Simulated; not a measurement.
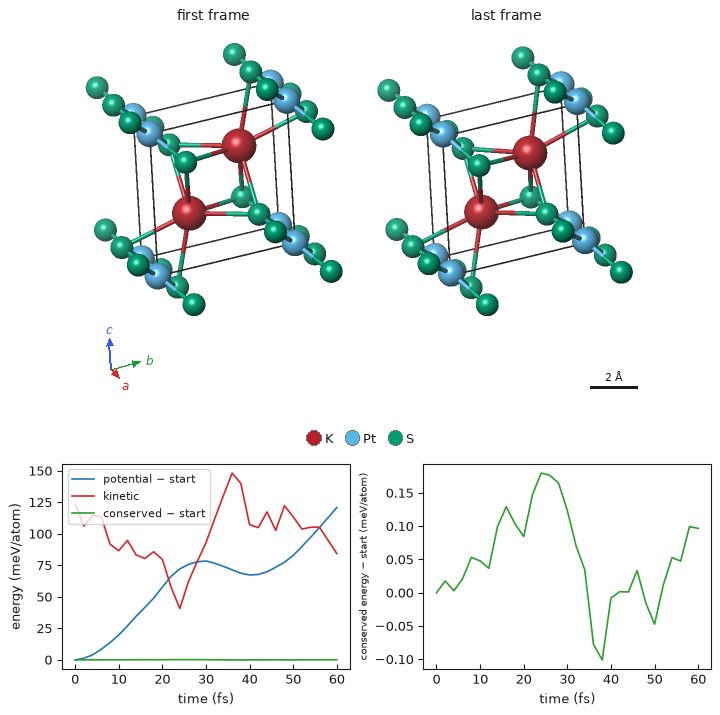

Molecular dynamics of a 5-atom cell of K$_{2}$PtS$_{2}$ (set up in Immm), 60 fs long. The picture is a ball-and-stick view of the simulation cell, seen slightly off an axis. Bonds to atoms that aren't drawn are left out.

These are results of an electronic-structure code, DFT, PAW plane waves, PBE, not measurements. Run with plane-wave cutoff 420 eV; k-point mesh 5 × 3 × 3; Gaussian smearing 0.1 eV; Langevin thermostat and barostat (NPT); set temperature 1200 K; time step 2 fs; target pressure 10 GPa.

> How well is the energy conserved, and can the run be trusted?

The conserved quantity stays between −0.1 and 0.18 meV per atom of its start. A straight-line fit has a slope that amounts to −0.036 meV per atom over 60 fs (under 0.1 % of the mean kinetic energy), and the ripple about it is 0.3 % of the kinetic energy's fluctuation. With a drift under 2 % and a ripple under 7 %, the integration is accurate. The mean temperature in the second half is 863 K (standard deviation 127 K). The potential energy still changes at the end, so equilibrium isn't shown. The pressure hasn't settled at its target of 10.0 GPa. The potential energy in the second half lies on average 83.4 meV per atom above the first frame. The mean pressure there is 6.0 GPa. The volume ends −6.6 % from the start.

Cost: the run behind this (5 atoms in its input) took 83 s on 2 threads of Arm Neoverse V2, with a peak memory of 0.41 GiB. Launch command: `dft run input.yaml --threads 2 --pin off --max-ram 2560MiB --backend cpu --events-out ev --progress --plain --runs-dir out`. The host was shared, and the program was a development build.
